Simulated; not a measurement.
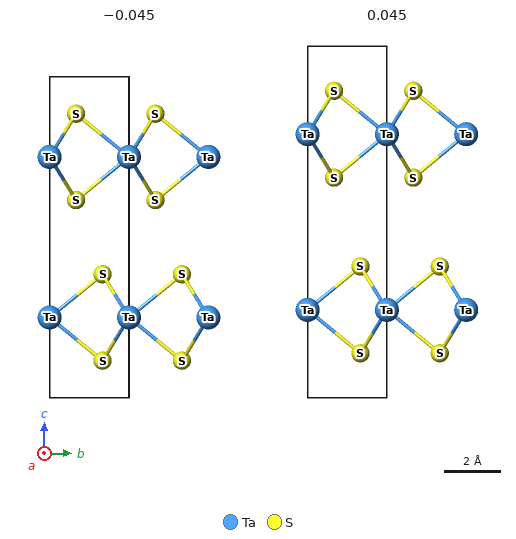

A crystal of TaS2 (set up in P6_3/mmc), under uniaxial strain along c (a, b and atoms relaxed), with energies (extrapolated to zero smearing) counted from the relaxed crystal, which is the row at zero. The picture shows the first and the last member. A ball-and-stick model of the cell of the calculation, repeated 1 × 2 × 1 with one cell outlined, seen along the a axis.

Computed with an electronic-structure code: DFT PBEsol, scalar-relativistic, plane waves, PAW. Settings: plane-wave cutoff 420 eV; k-point mesh 12 × 12 × 4; occupations gaussian; smearing width 0.1 eV; no spin polarisation; force threshold 0.008 eV/Å.

| strain | energy (meV/atom) | a (Å) | c (Å) |
| --- | --- | --- | --- |
| −0.045 | 4.06 | 3.297 | 11.546 |
| −0.03 | 1.69 | 3.295 | 11.728 |
| −0.015 | 0.38 | 3.294 | 11.909 |
| 0.0 | 0.00 | 3.293 | 12.090 |
| 0.015 | ? | ? | ? |
| 0.03 | 1.22 | 3.293 | 12.453 |
| 0.045 | 2.40 | 3.293 | 12.634 |

**One row is withheld. What does the calculation give there?**

A parabola through three neighbouring rows (−0.015, 0.0, 0.03) gives, with Lagrange weights, (−0.3333)(0.38) + (1.0000)(0.00) + (0.3333)(1.22) = 0.28 meV/atom. The calculation gives 0.36 meV/atom (a = 3.293 Å, c = 12.272 Å). The estimate is 0.08 meV/atom too low.

The whole series:

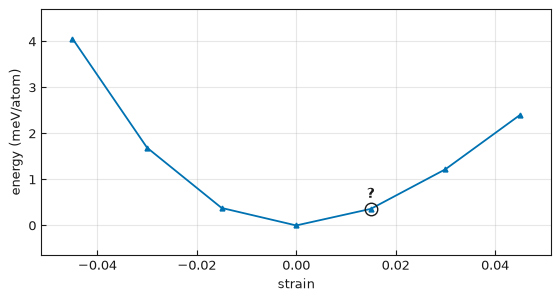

Wall-clock times with 6 atoms in the input, where recorded: PBEsol single point, 6.9 s on one thread of Intel Xeon 6975P-C (Granite Rapids); PBEsol cell relaxation (6 runs), 1.9 to 2.6 min each on one thread of Arm Neoverse V2. The times give a sense of scale, and aren't a controlled comparison. The hosts were shared with other jobs. The program was a development build.
